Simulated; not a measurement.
Input file:

```
crystal:
  lattice:
    - [2.7989534074, 0.0, 0.0]
    - [0.0, 2.7989534074, 0.0]
    - [0.0, 0.0, 4.0042405724]
  atoms:
    - { symbol: Ti, position: [0.0, 0.0, 0.0] }
    - { symbol: Al, position: [0.5, 0.5, 0.5] }
kpoints:
  mp_grid: { grid: [12, 12, 8] }
scf:
  occupations: { method: fermi_dirac, width: 0.05 }
hamiltonian:
  xc: lda
  pseudopotentials: { kind: paw }
output:
  forces: true
  stress: true
  eigenvalues: true
  efg: { contact_densities: true }
  write_density: true
  write_potential: true
  elf: true
  volumetric_format: npy
```

Run with:

```sh
dft run input.yaml --threads 1 --pin off --max-ram 2048MiB --backend cpu --events-out ev --progress --plain --runs-dir out
```

Below, planes, directions and counts refer to the conventional cell (a = 2.80 Å, b = 2.80 Å, c = 4.00 Å, α = 90.00°, β = 90.00°, γ = 90.00°).

Space group P4/mmm; computed pressure about −3 GPa in this cell; computed without spin polarisation.

Theory: DFT, LDA, PAW with the program's default frozen-core files, scalar-relativistic.

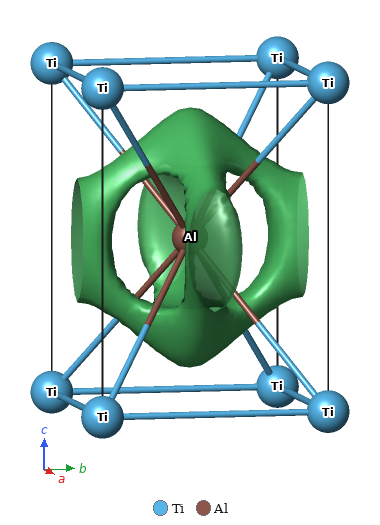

TiAl. Isosurface of the electron localisation function at 0.65 (green), seen slightly off an axis. Only the valence region is drawn (cores and ρ < 0.01 e/Å³ removed). Sticks mark near contacts.

Core electrons are frozen (PAW), and the valence fields are smoothed inside the atomic spheres.

Question: What do the ELF domains correspond to?

Answer: The ELF exceeds this value in sheets that run through the cell in two directions, counted in one cell of 2 atoms. Regions shared between cells count once. Along the contacts the grid gives the following. Ti–Ti (2.80 Å): the ELF is about 0.30 at the midpoint: no shared electron pair shows on this line. Al–Al (2.80 Å): the ELF peaks at about 0.70 between the atoms.

Question: Does the calculation give a band gap?

Answer: It has no gap at the Fermi level in this calculation.

Time and hardware: the run behind this (2 atoms in its input) took 6.3 s (wall time) on one thread of Arm Neoverse V1, with a peak memory of 0.36 GiB. The host was shared, and the program was a development build.
